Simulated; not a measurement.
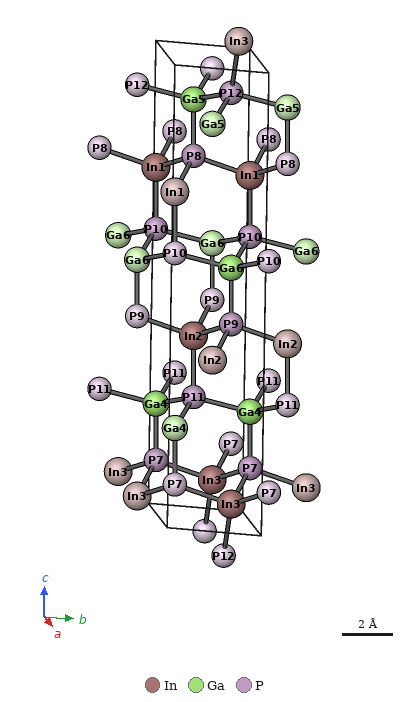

**Figure 1.** The input geometry of run 1 (ball-and-stick view of the cell of the calculation, set on other vectors, seen slightly off an axis; neighbours outside the cell are drawn fainter; atoms are numbered from 1 in the order of the input). An atom can appear more than once, as a periodic image.

**What a change does: single-point calculation on InGaP₂**

System: InGaP₂ (P1, 12 atoms in the cell).
Method of run 1: DFT r2SCAN, scalar-relativistic, plane waves, PAW, no spin polarisation.

The structure derives from a Materials Project entry. Text and figures count atoms from 1; the logs count them from 0 in places.

**Input, run 1**
```yaml
crystal:
  lattice:
    - [-2.0273717651, -3.511510903, 0.0]
    - [2.0273717651, -3.511510903, 0.0]
    - [-0.810948706, -1.4046043612, 19.9030283178]
  atoms:
    - { symbol: In, position: [0.8926012, 1.0, 0.268497] }
    - { symbol: In, position: [0.0926012, 0.3333333333, 0.6018303333] }
    - { symbol: In, position: [0.2926012, 0.6666666667, 0.9351636667] }
    - { symbol: Ga, position: [0.6926124, 1.0, 0.768469] }
    - { symbol: Ga, position: [0.2926124, 0.3333333333, 0.1018023333] }
    - { symbol: Ga, position: [0.4926124, 0.6666666667, 0.4351356667] }
    - { symbol: P, position: [0.64487, 1.0, 0.887825] }
    - { symbol: P, position: [0.24487, 0.3333333333, 0.2211583333] }
    - { symbol: P, position: [0.44487, 0.6666666667, 0.5544916667] }
    - { symbol: P, position: [0.8407168, 1.0, 0.398208] }
    - { symbol: P, position: [0.0407168, 0.3333333333, 0.7315413333] }
    - { symbol: P, position: [0.6407168, 0.6666666667, 0.0648746667] }
basis:
  ecutwfc: 500
kpoints:
  mp_grid: { grid: [8, 8, 2] }
hamiltonian:
  xc: r2scan
scf:
  occupations: { method: gaussian, width: 0.05 }
output:
  forces: true
  stress: true
  eigenvalues: true
```

Command:
```bash
dft run input.yaml --threads 2 --pin off --max-ram 5120MiB --backend cpu --events-out ev --progress --plain --runs-dir out
```

Hardware: 2 threads of Oxide Virtual Turin-like (Zen 5), 32 GiB of memory available, shared host.

**Output, shortened to warnings, some set-up lines, iterations and results (run 1)**
```
Basis set: ecut = 500 eV, 7235 PW (Γ), exchange–correlation on 120×120×600 points (64 copies of the dense FFT grid, shifted against one another)
Symmetry: 1 space group operations
k-points: 68 of 128 (time reversal used)
Initial density: superposition of atomic densities (neutral atoms: chi_scale 0, normalization atom), corrected by the library's trained network
[...]
SCF iter   1: F=—  HF=-32765.218793 eV  |F-HF|=—  |Δ(HF+E_count)|=         —  Δρ=7.81e-3  dr2=1.58e-1  dr2_τ=4.82e-2  ethr=1.77e-3  ⟨swp⟩=8.1  Hψ=20447  notcnv=0  defer=62
SCF iter   2: F=—  HF=-32765.252958 eV  |F-HF|=—  |Δ(HF+E_count)|=   3.42e-2  Δρ=2.72e-3  dr2=1.70e-2  dr2_τ=5.73e-4  ethr=1.46e-4  ⟨swp⟩=3.0  Hψ=9723  notcnv=0  defer=325
SCF iter   3: F=—  HF=-32765.251876 eV  |F-HF|=—  |Δ(HF+E_count)|=   1.08e-3  Δρ=1.79e-3  dr2=5.62e-3  dr2_τ=9.81e-5  ethr=1.57e-5  ⟨swp⟩=2.0  Hψ=7841  notcnv=0  defer=121
SCF iter   4: F=—  HF=-32765.252478 eV  |F-HF|=—  |Δ(HF+E_count)|=   6.02e-4  Δρ=3.42e-4  dr2=5.06e-4  dr2_τ=1.09e-5  ethr=5.20e-6  ⟨swp⟩=3.0  Hψ=7918  notcnv=0  defer=121
SCF iter   5: F=—  HF=-32765.252586 eV  |F-HF|=—  |Δ(HF+E_count)|=   1.08e-4  Δρ=1.17e-4  dr2=1.36e-4  dr2_τ=1.72e-6  ethr=4.68e-7  ⟨swp⟩=2.7  Hψ=7439  notcnv=0  defer=121
SCF iter   6: F=—  HF=-32765.252580 eV  |F-HF|=—  |Δ(HF+E_count)|=   5.66e-6  Δρ=5.23e-5  dr2=1.18e-5  dr2_τ=2.96e-7  ethr=1.26e-7  ⟨swp⟩=2.0  Hψ=7843  notcnv=0  defer=121
SCF iter   7: F=—  HF=-32765.252681 eV  |F-HF|=—  |Δ(HF+E_count)|=   1.01e-4  Δρ=1.22e-5  dr2=8.44e-7  dr2_τ=1.77e-8  ethr=1.09e-8  ⟨swp⟩=2.6  Hψ=7883  notcnv=0  defer=121
SCF iter   8: F=-32765.252682 eV  HF=-32765.252682 eV  |F-HF|=3.07e-8  |Δ(HF+E_count)|=   2.84e-7  Δρ=4.85e-6  dr2=9.31e-8  dr2_τ=3.40e-9  ethr=9.26e-11  ⟨swp⟩=9.9  Hψ=23389  …
SCF 1 converged in 8 iterations: F = -32765.252682 eV  dr2 = 9.31e-8
SCF converged after 8 iterations
Free energy (F): -32765.252682 eV
Harris-Foulkes:  -32765.252682 eV  (|F-HF|=3.07e-8)
Internal energy: -32765.252682 eV  (E = F + TS)
E sigma→0 (E₀):  -32765.252682 eV
Fermi energy:    6.896919 eV
--- Per-component energies (eV) ---
  E_band       = -431.419590
  E_kinetic    = 1486.917489
  E_local      = -10983.366711  (includes V_loc(G=0)·N_el)
  E_nonlocal   = 2586.520343
  E_hartree    = 4790.504175
  E_xc         = -1134.918398
  E_vxc        = -881.099389  (∫ρ·V_xc dr)
  E_paw        = -22025.369140  (= ΣΔE_a)
  E_vpaw       = -2269.836060  (= ΣTr[D̂ρ^β])
  E_aug_tail   = -0.000089  (compensation charges beyond the density's cutoff)
  E_vtau       = 48.445909  (kinetic-family band-sum trace: ∫τ·v_τ [+ j·A + Jᵃ·Aᵃ] dr)
  E_ewald      = -7485.932726
  E_core_change = 0.392375  (= ΣΔE_core)
  E_smearing   = -0.000000  (= −TS)
  E_closure    = 0.000000  (closes the sum)
  Σ components = -32765.252682   (vs F -32765.252682, Δ=0.00e0)
--- Forces (eV/Å), atoms counted from 1 ---
  atom   1  In    -0.01983276    -0.02560646    -0.06046841
  atom   2  In    -0.00101695    -0.01231481    -0.05226510
  atom   3  In    -0.31492398    -0.44956185     0.47640227
  atom   4  Ga     0.05451445    -0.09941615    -0.06895619
  atom   5  Ga    -0.23586248    -0.02578099     0.16607663
  atom   6  Ga    -0.00283785    -0.00594020    -0.03129011
  atom   7  P      0.07149976    -0.08260280    -0.05026287
  atom   8  P      0.06598289     0.09292236     0.10790383
  atom   9  P      0.00293619     0.00071232     0.05915849
  atom  10  P      0.01002423     0.01247824     0.02807744
  atom  11  P     -0.00724157    -0.01606050    -0.00080434
  atom  12  P      0.37675098     0.61118766    -0.57358842
  max |Σ_I F_I| component: 1.68e-5 eV/Å
--- Stress (GPa, compression-positive) ---
       -2.377263      -0.541888       0.163066
       -0.541888      -2.686977       1.449013
        0.163066       1.449013      -1.771429
  P = ⅓ Tr σ = -2.2786 GPa (-22.786 kbar)
```

The input of run 2 differs as follows (lines with − go, lines with + come):
```diff
-    - [-0.810948706, -1.4046043612, 19.9030283178]
+    - [-0.405474353, -0.7023021806, 19.9030283178]
-    - { symbol: In, position: [0.8926012, 1.0, 0.268497] }
-    - { symbol: In, position: [0.0926012, 0.3333333333, 0.6018303333] }
-    - { symbol: In, position: [0.2926012, 0.6666666667, 0.9351636667] }
-    - { symbol: Ga, position: [0.6926124, 1.0, 0.768469] }
-    - { symbol: Ga, position: [0.2926124, 0.3333333333, 0.1018023333] }
-    - { symbol: Ga, position: [0.4926124, 0.6666666667, 0.4351356667] }
-    - { symbol: P, position: [0.64487, 1.0, 0.887825] }
-    - { symbol: P, position: [0.24487, 0.3333333333, 0.2211583333] }
-    - { symbol: P, position: [0.44487, 0.6666666667, 0.5544916667] }
-    - { symbol: P, position: [0.8407168, 1.0, 0.398208] }
-    - { symbol: P, position: [0.0407168, 0.3333333333, 0.7315413333] }
-    - { symbol: P, position: [0.6407168, 0.6666666667, 0.0648746667] }
+    - { symbol: In, position: [0.9463006, 1.0, 0.268497] }
+    - { symbol: In, position: [0.2129672667, 0.3333333333, 0.6018303333] }
+    - { symbol: In, position: [0.4796339333, 0.6666666667, 0.9351636667] }
+    - { symbol: Ga, position: [0.8463062, 1.0, 0.768469] }
+    - { symbol: Ga, position: [0.3129728667, 0.3333333333, 0.1018023333] }
+    - { symbol: Ga, position: [0.5796395333, 0.6666666667, 0.4351356667] }
+    - { symbol: P, position: [0.822435, 1.0, 0.887825] }
+    - { symbol: P, position: [0.2891016667, 0.3333333333, 0.2211583333] }
+    - { symbol: P, position: [0.5557683333, 0.6666666667, 0.5544916667] }
+    - { symbol: P, position: [0.9203584, 1.0, 0.398208] }
+    - { symbol: P, position: [0.1870250667, 0.3333333333, 0.7315413333] }
+    - { symbol: P, position: [0.6536917333, 0.6666666667, 0.0648746667] }
```

What does this change do to the results?

With the same functional and potentials, run 2 lies 51.8 meV per atom lower. The gap on the mesh goes from 0.68 to 0.87 eV. The largest force goes from 0.919 to 0.791 eV/Å. The number of SCF iterations is the same. The plane waves at Γ go from 7235 to 7239.

**Output, shortened to warnings, some set-up lines, iterations and results (run 2)**
```
Basis set: ecut = 500 eV, 7239 PW (Γ), exchange–correlation on 120×120×600 points (64 copies of the dense FFT grid, shifted against one another)
Symmetry: 1 space group operations
k-points: 68 of 128 (time reversal used)
Initial density: superposition of atomic densities (neutral atoms: chi_scale 0, normalization atom), corrected by the library's trained network
[...]
SCF iter   1: F=—  HF=-32765.837981 eV  |F-HF|=—  |Δ(HF+E_count)|=         —  Δρ=7.66e-3  dr2=1.17e-1  dr2_τ=4.97e-2  ethr=1.77e-3  ⟨swp⟩=8.1  Hψ=20286  notcnv=0  defer=16
SCF iter   2: F=—  HF=-32765.874657 eV  |F-HF|=—  |Δ(HF+E_count)|=   3.67e-2  Δρ=2.43e-3  dr2=1.18e-2  dr2_τ=5.28e-4  ethr=1.08e-4  ⟨swp⟩=3.0  Hψ=9731  notcnv=0  defer=309
SCF iter   3: F=—  HF=-32765.873142 eV  |F-HF|=—  |Δ(HF+E_count)|=   1.52e-3  Δρ=1.66e-3  dr2=4.35e-3  dr2_τ=8.46e-5  ethr=1.09e-5  ⟨swp⟩=2.0  Hψ=7820  notcnv=0  defer=105
SCF iter   4: F=—  HF=-32765.873505 eV  |F-HF|=—  |Δ(HF+E_count)|=   3.63e-4  Δρ=3.45e-4  dr2=3.34e-4  dr2_τ=1.05e-5  ethr=4.03e-6  ⟨swp⟩=2.5  Hψ=7911  notcnv=0  defer=105
SCF iter   5: F=—  HF=-32765.873588 eV  |F-HF|=—  |Δ(HF+E_count)|=   8.29e-5  Δρ=7.32e-5  dr2=2.31e-5  dr2_τ=8.95e-7  ethr=3.09e-7  ⟨swp⟩=2.1  Hψ=5793  notcnv=0  defer=105
SCF iter   6: F=—  HF=-32765.873695 eV  |F-HF|=—  |Δ(HF+E_count)|=   1.07e-4  Δρ=2.34e-5  dr2=6.87e-6  dr2_τ=7.51e-8  ethr=2.14e-8  ⟨swp⟩=3.0  Hψ=9501  notcnv=0  defer=105
SCF iter   7: F=—  HF=-32765.873695 eV  |F-HF|=—  |Δ(HF+E_count)|=   8.52e-9  Δρ=7.60e-6  dr2=6.65e-7  dr2_τ=1.29e-8  ethr=6.36e-9  ⟨swp⟩=2.0  Hψ=7128  notcnv=0  defer=105
SCF iter   8: F=-32765.873695 eV  HF=-32765.873694 eV  |F-HF|=9.02e-9  |Δ(HF+E_count)|=   5.44e-9  Δρ=3.18e-6  dr2=3.90e-8  dr2_τ=2.39e-9  ethr=9.26e-11  ⟨swp⟩=10.9  Hψ=19496 …
SCF 1 converged in 8 iterations: F = -32765.873695 eV  dr2 = 3.90e-8
SCF converged after 8 iterations
Free energy (F): -32765.873695 eV
Harris-Foulkes:  -32765.873694 eV  (|F-HF|=9.02e-9)
Internal energy: -32765.873695 eV  (E = F + TS)
E sigma→0 (E₀):  -32765.873695 eV
Fermi energy:    6.924888 eV
--- Per-component energies (eV) ---
  E_band       = -431.335981
  E_kinetic    = 1487.966064
  E_local      = -10997.343490  (includes V_loc(G=0)·N_el)
  E_nonlocal   = 2586.441269
  E_hartree    = 4797.654351
  E_xc         = -1135.541983
  E_vxc        = -882.032530  (∫ρ·V_xc dr)
  E_paw        = -22025.550330  (= ΣΔE_a)
  E_vpaw       = -2270.175852  (= ΣTr[D̂ρ^β])
  E_aug_tail   = -0.000093  (compensation charges beyond the density's cutoff)
  E_vtau       = 48.505608  (kinetic-family band-sum trace: ∫τ·v_τ [+ j·A + Jᵃ·Aᵃ] dr)
  E_ewald      = -7479.891858
  E_core_change = 0.392375  (= ΣΔE_core)
  E_smearing   = -0.000000  (= −TS)
  E_closure    = 0.000000  (closes the sum)
  Σ components = -32765.873695   (vs F -32765.873695, Δ=0.00e0)
--- Forces (eV/Å), atoms counted from 1 ---
  atom   1  In    -0.01726022    -0.02750881     0.00375256
  atom   2  In    -0.00404562    -0.00992895     0.00469085
  atom   3  In    -0.23179731    -0.39266481     0.37733923
  atom   4  Ga    -0.01402109    -0.06913857     0.00836616
  atom   5  Ga    -0.13603437    -0.09160362     0.08755547
  atom   6  Ga    -0.00309554    -0.00554981     0.02160882
  atom   7  P     -0.00670257    -0.06550482    -0.03536957
  atom   8  P      0.06129760     0.09801556     0.01554667
  atom   9  P      0.00118942     0.00107386    -0.00122634
  atom  10  P      0.00826295     0.01300339    -0.02456351
  atom  11  P     -0.00893254    -0.01723994    -0.03241662
  atom  12  P      0.35113011     0.56704812    -0.42531981
  max |Σ_I F_I| component: 3.61e-5 eV/Å
--- Stress (GPa, compression-positive) ---
       -2.158935      -0.232414       0.500862
       -0.232414      -2.064274       1.192489
        0.500863       1.192489      -2.163063
  P = ⅓ Tr σ = -2.1288 GPa (-21.288 kbar)
```

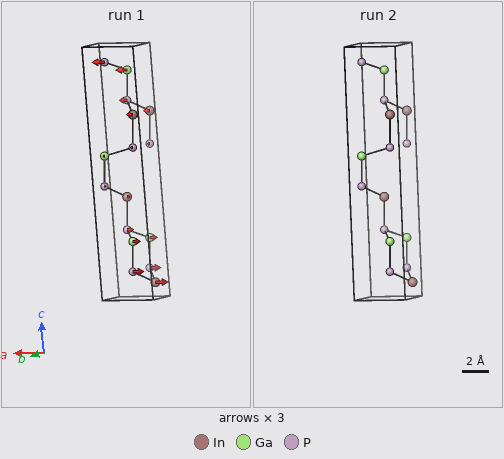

**Figure 2.** The two input geometries at one scale (ball-and-stick view of the cell of the calculation, set on other vectors, seen at an oblique angle). The red arrows on the first give the shifts of the atoms relative to the cell, with their mean removed, magnified 3 times. The largest moves relative to the cell, 0.35 Å, are those of In and P atoms. Largest moves by element: In 0.35 Å, P 0.35 Å, Ga 0.32 Å. (The mean shift of all atoms is removed.) The drawn cell changes at constant volume: a = b stay at 4.055 Å, c 19.969 → 19.920 Å (−0.2 %), α 87.7° → 88.8°, β 85.3° → 87.7°. Among the contacts that change: In–P 3.049 → 2.706 Å.

**The two runs side by side**

| quantity | run 1 | run 2 |
| --- | --- | --- |
| outcome | converged | converged |
| free energy per atom (eV) | −2730.4377 | −2730.4895 |
| gap on the mesh (eV) | 0.68 | 0.87 |
| pressure (GPa) | −2.28 | −2.13 |
| largest force (eV/Å) | 0.919 | 0.791 |
| SCF iterations | 8 | 8 |
| irreducible k-points | 68 | 68 |
| plane waves at Γ | 7235 | 7239 |
| wall time (shared host) | 85 s | 67 s |
